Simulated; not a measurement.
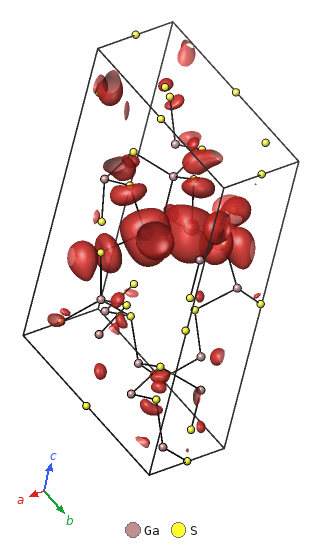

*A sulfur vacancy in Ga2S3 (40-site supercell, relaxed). Density of the Kohn–Sham states between +0.84 and +1.45 eV from the Fermi level (set midway between the highest filled and lowest empty level), scaled to one electron: red surface at 0.004 1/Å³, in the supercell (defect at the centre) seen slightly off an axis.*

Host space group Cc; k mesh 2×2×1, Gaussian smearing of 0.05 eV; spin-polarised. Periodic copies of the defect are only 9.5 Å apart, so its states may overlap. The defect started at one place with small seeded moments; other sites and spin states weren't tried.

These are results of an electronic-structure code, DFT PBE, scalar-relativistic, plane waves, PAW, not measurements.

In a PAW calculation such maps are meaningful between the atoms, not at the nuclei.

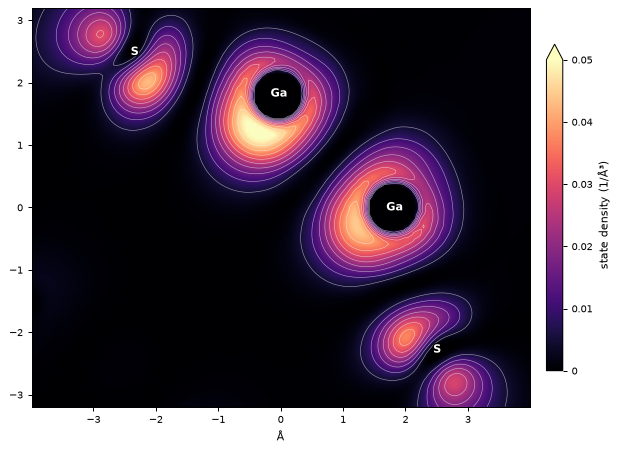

Second picture: a map on a plane through the defect site (centre) and two of its neighbours; periodic copies of the defect may show near the edges.

**Is this a localised defect state, and where does it sit?**

The summed density of these states is partly localised: about 60 % of it stands above the even share that like atoms far from the site hold, and about 30 % lies on the two atoms within 2.2 Å of the site, out of 39. The largest shares are on two Ga atoms 1.8 Å from the site (30 % together), two S atoms 3.4 Å from the site (15 % together) and one S atom 3.8 Å from the site (under 10 %).
- Shares are sums over atomic cells sized by the Bader volumes.
- Projected on a minimal set of atomic orbitals, a measure other than the cells, its character is Ga 4s (45 %), S 3p (35 %) and Ga 4p (10 %).
- The window holds 2.5 one-electron states a cell.
- The perfect supercell's gap on this k mesh is 1.9 eV (semilocal functionals narrow gaps, and a coarse mesh can miss the band edges).

Time and hardware: 4 timed runs behind this (inputs of 39 to 40 atoms) took 7.5 s to 2.3 min of wall time each, on 4 threads of Arm Neoverse V2. Launch command: `dft run input.yaml --threads 4 --pin off --max-ram 10240MiB --backend cpu --events-out ev --progress --plain --runs-dir out`. The hosts were shared with other jobs. The program was a development build.
